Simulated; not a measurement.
**Geometry relaxation of PtS2 (part 2 of 2)**

PtS2 (slab, 12 atoms in the cell); DFT PBE+D3(BJ), scalar-relativistic, plane waves, PAW, no spin polarisation; cutoff 420 eV, 3×3×1 k-mesh, Gaussian smearing of 0.05 eV. The structure derives from an entry of the Crystallography Open Database. The input holds or restrains some coordinates. It belongs to a series of runs on one base structure; here: clean slab, lower planes held.

Geometry of the input (Å; fractional positions):
```
7.1666  0.0000  0.0000
-3.5833  6.2065  0.0000
0.0000  0.0000  18.4127
S  0.3333  0.1667  0.4345
S  0.3333  0.6667  0.4345
S  0.8333  0.1667  0.4345
S  0.8333  0.6667  0.4345
Pt 0.0000  0.0000  0.5000
Pt 0.0000  0.5000  0.5000
Pt 0.5000  0.0000  0.5000
Pt 0.5000  0.5000  0.5000
S  0.1667  0.3333  0.5655
S  0.1667  0.8333  0.5655
S  0.6667  0.3333  0.5655
S  0.6667  0.8333  0.5655
```

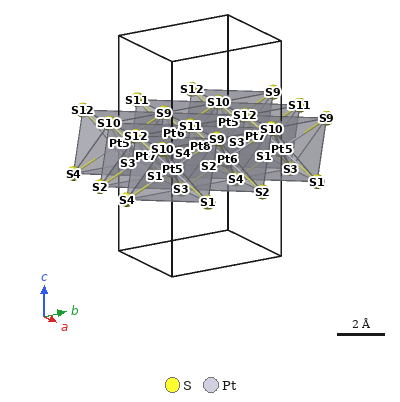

The geometry at step 2 of the log (polyhedral view of the cell of the calculation, with the vacuum cut short, seen slightly off an axis; polyhedra are completed across the faces of the cell; atoms are numbered from 1 in the order of the input).

## Output, continued
```
--- Per-component energies (eV) ---
  E_band       = -2699.859179
  E_kinetic    = 3394.768115
  E_local      = -71145.521284  (includes V_loc(G=0)·N_el)
  E_nonlocal   = 1020.321722
  E_hartree    = 33563.778851
  E_xc         = -1820.987636
  E_vxc        = -1906.779448  (∫ρ·V_xc dr)
  E_paw        = -42615.140524  (= ΣΔE_a)
  E_vpaw       = -1190.181941  (= ΣTr[D̂ρ^β])
  E_aug_tail   = 0.000758  (compensation charges beyond the density's cutoff)
  E_efield     = 0.000000  (sawtooth field / dipole correction)
  E_vefield    = 0.000029  (∫n·V_field dr)
  E_ewald      = 20289.766781
  E_disp       = -3.247890  (pairwise vdW)
  E_smearing   = -0.000000  (= −TS)
  E_closure    = 0.000000  (closes the sum)
  Σ components = -57316.261108   (vs F -57316.261108, Δ=0.00e0)
--- Forces (eV/Å), atoms counted from 1 ---
  atom   1  S      0.00000000    -0.00000000    -0.00061745
  atom   2  S      0.00000000    -0.00000000    -0.00061745
  atom   3  S     -0.00000000     0.00000000    -0.00061745
  atom   4  S      0.00000000     0.00000000    -0.00061745
  atom   5  Pt     0.00000000     0.00000000     0.00059021
  atom   6  Pt     0.00000000    -0.00000000     0.00059021
  atom   7  Pt    -0.00000000     0.00000000     0.00059021
  atom   8  Pt    -0.00000000     0.00000000     0.00059021
  atom   9  S     -0.00000000    -0.00000000     0.00006692
  atom  10  S     -0.00000000    -0.00000000     0.00006692
  atom  11  S      0.00000000     0.00000000     0.00006692
  atom  12  S      0.00000000    -0.00000000     0.00006692
  max |Σ_I F_I| component: 1.59e-4 eV/Å
--- Band table (eV) ---
  k-point 0: bands = ["-100.4644", "-100.4641", "-100.4641", "-100.4641", "-54.7135", "-54.7135", "-54.7135", "-54.6993", "-54.6993", "-54.6993", "-54.6944", "-54.6944", "-54.5714", "-54.5690", "-54.5690", "-54.5690", "-15.9486", "-14.3431", "-14.3431", "-14.3431", "-13.9981", "-13.9981", "-13.9981", "-13.6892", "-8.2523", "-8.2523", "-8.2523", "-7.5115", "-7.5115", "-7.0754", "-6.9001", "-6.9001", "-6.9001", "-5.9173", "-5.9173", "-5.9173", "-5.6958", "-5.6958", "-5.6958", "-4.8031", "-4.8031", "-4.1451", "-4.1451", "-4.1451", "-4.0755", "-4.0755", "-4.0755", "-4.0077", "-4.0077", "-4.0077", "-3.6294", "-3.6294", "-3.6294", "-3.2933", "-3.2933", "-3.2933", "-2.7032", "-2.5934", "-2.2594", "-2.2594", "0.8238", "0.8238", "0.8238", "1.0366", "1.0366", "1.0366", "1.2511", "1.2511", "3.4436", "3.5815", "3.5815", "3.5815"]
  k-point 1: bands = ["-100.4643", "-100.4642", "-100.4641", "-100.4641", "-54.7111", "-54.7111", "-54.7087", "-54.7017", "-54.7017", "-54.6992", "-54.6981", "-54.6956", "-54.5708", "-54.5696", "-54.5690", "-54.5690", "-15.6182", "-14.8249", "-14.3355", "-14.3355", "-14.0225", "-14.0225", "-13.9461", "-13.7763", "-7.7727", "-7.7727", "-7.5249", "-7.4357", "-7.3088", "-7.0088", "-7.0088", "-6.9761", "-6.7867", "-6.5912", "-6.2498", "-6.2498", "-5.8291", "-5.5355", "-5.5355", "-5.4216", "-5.4216", "-5.3666", "-5.0236", "-4.9867", "-4.0710", "-4.0710", "-4.0435", "-3.8840", "-3.8840", "-3.6621", "-3.2079", "-3.2079", "-3.0931", "-2.8500", "-2.4066", "-2.4066", "-2.3655", "-2.2022", "-2.1852", "-1.9839", "0.0913", "0.1714", "0.2225", "0.2225", "0.6531", "0.6531", "0.8819", "0.9179", "3.7483", "4.1346", "4.3322", "4.3322"]
  k-point 2: bands = ["-100.4642", "-100.4642", "-100.4642", "-100.4640", "-54.7079", "-54.7079", "-54.7055", "-54.7055", "-54.7055", "-54.6984", "-54.6984", "-54.6984", "-54.5699", "-54.5699", "-54.5699", "-54.5687", "-15.0455", "-15.0455", "-15.0455", "-14.0604", "-14.0603", "-13.9064", "-13.9064", "-13.9064", "-7.3056", "-7.2116", "-7.2116", "-7.2116", "-7.1344", "-7.1344", "-7.1344", "-7.0568", "-7.0567", "-6.5049", "-6.5049", "-6.5049", "-5.7359", "-5.7359", "-5.7359", "-5.6195", "-5.6195", "-5.6195", "-5.3588", "-5.3587", "-4.4211", "-4.1577", "-4.0167", "-4.0167", "-4.0167", "-2.7483", "-2.7483", "-2.7483", "-2.6797", "-2.6796", "-2.4522", "-2.4522", "-2.4522", "-1.9434", "-1.9434", "-1.9434", "0.1614", "0.1614", "0.1614", "0.1758", "0.1758", "0.1758", "0.2019", "0.2020", "4.8947", "4.8947", "4.8947", "4.9342"]
--- Relaxed structure (3 steps of the walk, 3 accepted, 0 SCFs on fresh bases) ---
  F+E_penalty+E_count = -57316.26110765 eV   max|allowed force component| = 5.902e-4 eV/Å
  atoms:
    - { symbol: S, position: [0.33333333333333337, 0.16666666666666666, 0.4344817015] }
    - { symbol: S, position: [0.33333333333333337, 0.6666666666666666, 0.4344817015] }
    - { symbol: S, position: [0.8333333333333335, 0.16666666666666666, 0.4344817015] }
    - { symbol: S, position: [0.8333333333333335, 0.6666666666666666, 0.4344817015] }
    - { symbol: Pt, position: [7.062988676055658e-35, 1.292958057369711e-36, 0.5006172553964034] }
    - { symbol: Pt, position: [-2.7755575615628914e-17, 0.49999999999999994, 0.5006172553964034] }
    - { symbol: Pt, position: [0.5, -3.167747240555792e-35, 0.5006172553964034] }
    - { symbol: Pt, position: [0.5, 0.49999999999999994, 0.5006172553964034] }
    - { symbol: S, position: [0.16666666666666666, 0.33333333333333337, 0.5667561756832642] }
    - { symbol: S, position: [0.16666666666666663, 0.8333333333333334, 0.5667561756832642] }
    - { symbol: S, position: [0.6666666666666666, 0.33333333333333337, 0.5667561756832642] }
    - { symbol: S, position: [0.6666666666666666, 0.8333333333333334, 0.5667561756832642] }
```

## Trajectory as extended XYZ (Å, eV, eV/Å), 3 frames, from step=1 to step=3
```
12
Lattice="7.1666 0.0000 0.0000 -3.5833 6.2065 0.0000 0.0000 0.0000 18.4127" Properties=species:S:1:pos:R:3:forces:R:3 step=1 energy=-57316.25457
S     1.7917    1.0344    8.0000    0.0000   0.0000  -0.1432
S     0.0000    4.1376    8.0000    0.0000   0.0000  -0.1432
S     5.3750    1.0344    8.0000    0.0000   0.0000  -0.1432
S     3.5833    4.1376    8.0000    0.0000   0.0000  -0.1432
Pt    0.0000    0.0000    9.2064    0.0000   0.0000  -0.0003
Pt   -1.7917    3.1032    9.2064    0.0000   0.0000  -0.0003
Pt    3.5833    0.0000    9.2064    0.0000   0.0000  -0.0003
Pt    1.7917    3.1032    9.2064    0.0000   0.0000  -0.0003
S     0.0000    2.0688   10.4127    0.0000   0.0000   0.1433
S    -1.7917    5.1721   10.4127    0.0000   0.0000   0.1433
S     3.5833    2.0688   10.4127    0.0000   0.0000   0.1433
S     1.7917    5.1721   10.4127    0.0000   0.0000   0.1433
12
Lattice="7.1666 0.0000 0.0000 -3.5833 6.2065 0.0000 0.0000 0.0000 18.4127" Properties=species:S:1:pos:R:3:forces:R:3 step=2 energy=-57316.26055
S     1.7917    1.0344    8.0000    0.0000   0.0000   0.0407
S     0.0000    4.1376    8.0000    0.0000   0.0000   0.0407
S     5.3750    1.0344    8.0000    0.0000   0.0000   0.0407
S     3.5833    4.1376    8.0000    0.0000   0.0000   0.0407
Pt    0.0000    0.0000    9.2210    0.0000   0.0000   0.0015
Pt   -1.7917    3.1032    9.2210    0.0000   0.0000   0.0015
Pt    3.5833    0.0000    9.2210    0.0000   0.0000   0.0015
Pt    1.7917    3.1032    9.2210    0.0000   0.0000   0.0015
S     0.0000    2.0688   10.4423    0.0000   0.0000  -0.0426
S    -1.7917    5.1721   10.4423    0.0000   0.0000  -0.0426
S     3.5833    2.0688   10.4423    0.0000   0.0000  -0.0426
S     1.7917    5.1721   10.4423    0.0000   0.0000  -0.0426
12
Lattice="7.1666 0.0000 0.0000 -3.5833 6.2065 0.0000 0.0000 0.0000 18.4127" Properties=species:S:1:pos:R:3:forces:R:3 step=3 energy=-57316.26111
S     1.7917    1.0344    8.0000    0.0000   0.0000  -0.0006
S     0.0000    4.1376    8.0000    0.0000   0.0000  -0.0006
S     5.3750    1.0344    8.0000    0.0000   0.0000  -0.0006
S     3.5833    4.1376    8.0000    0.0000   0.0000  -0.0006
Pt    0.0000    0.0000    9.2177    0.0000   0.0000   0.0006
Pt   -1.7917    3.1032    9.2177    0.0000   0.0000   0.0006
Pt    3.5833    0.0000    9.2177    0.0000   0.0000   0.0006
Pt    1.7917    3.1032    9.2177    0.0000   0.0000   0.0006
S     0.0000    2.0688   10.4355    0.0000   0.0000   0.0001
S    -1.7917    5.1721   10.4355    0.0000   0.0000   0.0001
S     3.5833    2.0688   10.4355    0.0000   0.0000   0.0001
S     1.7917    5.1721   10.4355    0.0000   0.0000   0.0001
```

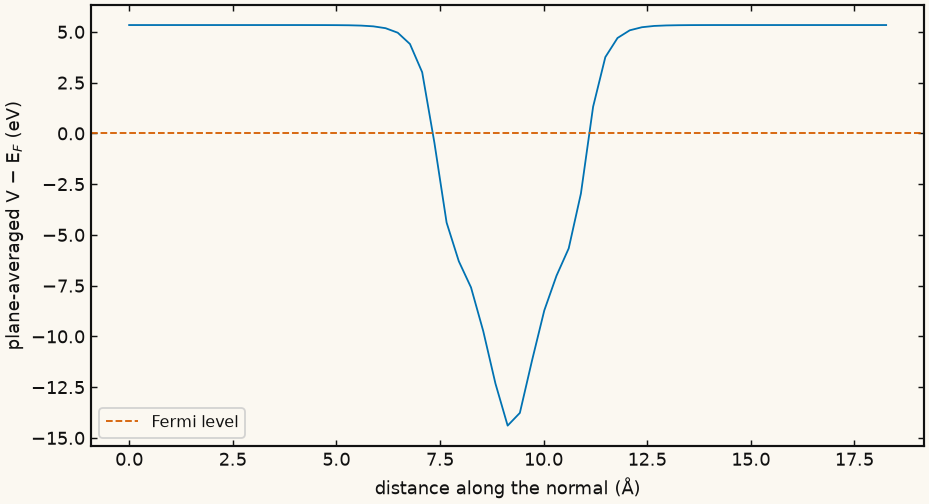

Plane average of the electrostatic potential energy of an electron across the cell, from the Fermi level. The vacuum level lies 5.34 eV above the Fermi level.

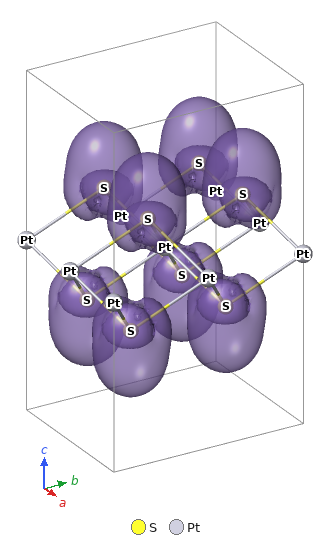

Isosurface of the electron localisation function at 0.75 (purple), seen slightly off an axis. Core shells and regions of very low density are left out. Sticks mark near contacts. Counts are for one cell; the picture repeats the cell along the surface. Profiles from the grid: Pt–S (2.40 Å): the ELF is about 0.45 at the midpoint. The fields are those of the smooth PAW valence density.

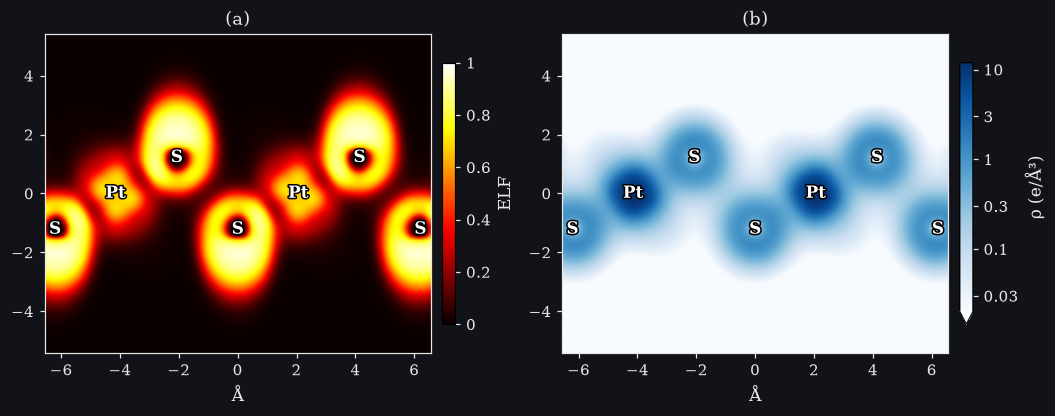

(a) electron localisation function; (b) valence charge density (pseudo) on the (110) plane of the calculation cell, a cut from vacuum to vacuum. Atoms in the plane: S and Pt. Pt–S (2.40 Å): ρ at the midpoint is about 0.66 e/Å³; the ELF is about 0.45 at the midpoint. The density dies away to nearly zero in the vacuum. The strong features right at Pt lie inside the PAW spheres (semicore, d or f shells) and say nothing about bonding.

## Results in brief

```tsv
quantity	value
outcome	converged under the restraints of the input
electrons treated	120
free energy	−57316.2611 eV
vacuum level above the Fermi level, top face	5.34 eV
vacuum level above the Fermi level, bottom face	5.34 eV
Fermi energy	−0.926 eV
gap on the k-point mesh	2.03 eV
final volume	818.99 Å³
vacuum level above the Fermi level (upper face)	5.34 eV
largest force (length of the vector) at the end, held atoms and coordinates included	0.001 eV/Å
wall time	28 s (CPU time 55 s)
peak memory	1 GiB
```

## Remarks

Spin–orbit coupling is left out, which matters for Pt.
